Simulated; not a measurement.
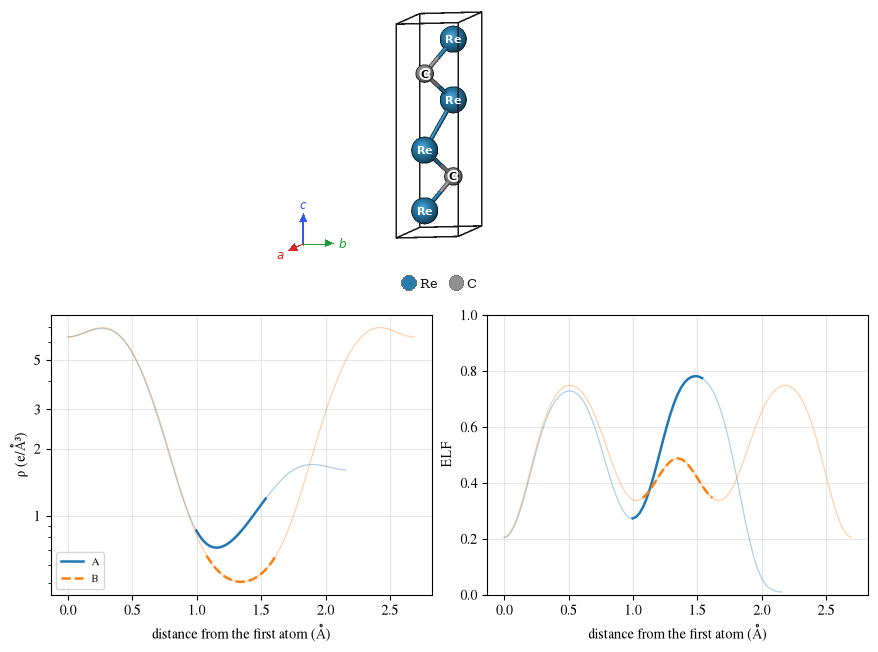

Re$_{2}$C. Valence charge density (pseudo) and electron localisation function along straight lines between neighbouring atoms. Thin, pale parts lie inside the atomic spheres. The structure is drawn too.

Space group P6₃/mmc; a structure from a database of computed crystals, not necessarily the ambient phase; computed without spin polarisation.

Method: DFT r2SCAN, scalar-relativistic, plane waves, PAW.

Core electrons are frozen (PAW), and the valence fields are smoothed inside the atomic spheres.

```cif
data_structure
_symmetry_space_group_name_H-M 'P 1'
_symmetry_Int_Tables_number 1
_cell_length_a 2.8465
_cell_length_b 2.8465
_cell_length_c 9.8439
_cell_angle_alpha 90.000
_cell_angle_beta 90.000
_cell_angle_gamma 120.000
_cell_volume 69.07
loop_
_atom_site_label
_atom_site_type_symbol
_atom_site_fract_x
_atom_site_fract_y
_atom_site_fract_z
_atom_site_occupancy
Re1 Re 0.33333 0.66667 0.60827 1
Re2 Re 0.66667 0.33333 0.10827 1
Re3 Re 0.66667 0.33333 0.39173 1
Re4 Re 0.33333 0.66667 0.89173 1
C1 C 0.33333 0.66667 0.25000 1
C2 C 0.66667 0.33333 0.75000 1
```

**Which curve belongs to which contact (Re–C and Re–Re)? The first atom named is at distance zero.**

Curve A: Re–C (2.16 Å): ρ at the midpoint is about 0.75 e/Å³; the ELF peaks at about 0.80 in the valence shell of C, 0.7 Å from its nucleus, and is about 0.30 at the midpoint. Curve B: Re–Re (2.69 Å): ρ at the midpoint is about 0.5 e/Å³; the ELF is about 0.50 at the midpoint.

A run of the r2SCAN cell relaxation behind this (6 atoms in its input) took 3.7 min (wall time) on 2 threads of Intel Xeon at 2.5 GHz (Skylake/Cascade Lake), with a peak memory of 0.72 GiB. The command was `dft run input.yaml --threads 2 --pin off --max-ram 5120MiB --backend cpu --events-out ev --progress --plain --runs-dir out`. The host was shared with other jobs. The program was a development build.
